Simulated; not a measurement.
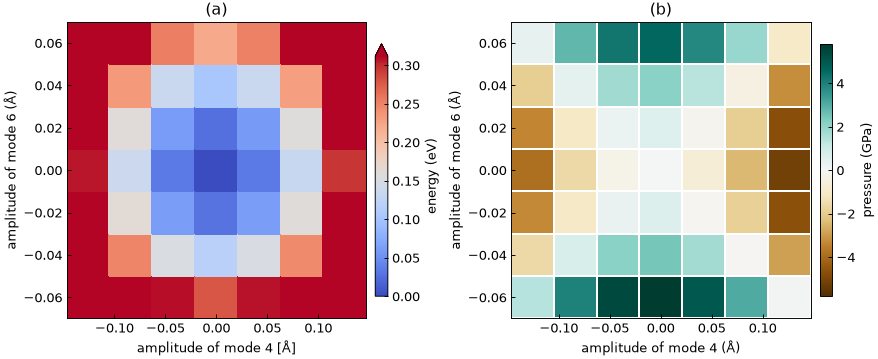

BN (R3m, No. 160; 2 atoms in the cell). The energy is mapped over two normal modes frozen in (zone-centre modes of the 2-atom cell of this scan). The first coordinate is: amplitude of mode 4 (733 cm⁻¹), largest displacement; the second: amplitude of mode 6 (1401 cm⁻¹), largest displacement. Nothing is relaxed (the cell and all other modes fixed). The grid has 7 × 7 points. Points are written as (first, second). Energies are in eV per cell, from the lowest grid point. Level of theory: DFT LDA+D3(BJ), scalar-relativistic, plane waves, PAW. Settings: cutoff 520 eV, k-mesh 12×12×12, gaussian smearing 0.05 eV, no spin polarisation.

Panel (a) is the energy; panel (b) is the computed pressure, in GPa.

Drawn: one coloured cell a grid point, one colour for all values above the top of the scale.

Q: How does the pressure vary over the map, and what is it at the lowest grid point?

A: It runs from −5.2 GPa at (0.126 Å, 0.00 Å) to 5.8 GPa at (0.000 Å, −0.06 Å). At the lowest grid point, (0.000 Å, 0.00 Å), it is 0.0 GPa.

PAW datasets: the set soft_1.

The run behind this (2 atoms in its input) needed 4.6 min (wall time) on one thread of Intel Xeon 6975P-C (Granite Rapids). Launch command: `dft run input.yaml --threads 1 --pin off --max-ram 2048MiB --backend cpu --events-out ev --progress --plain --runs-dir out`. The host was shared with other jobs. The program was a development build.
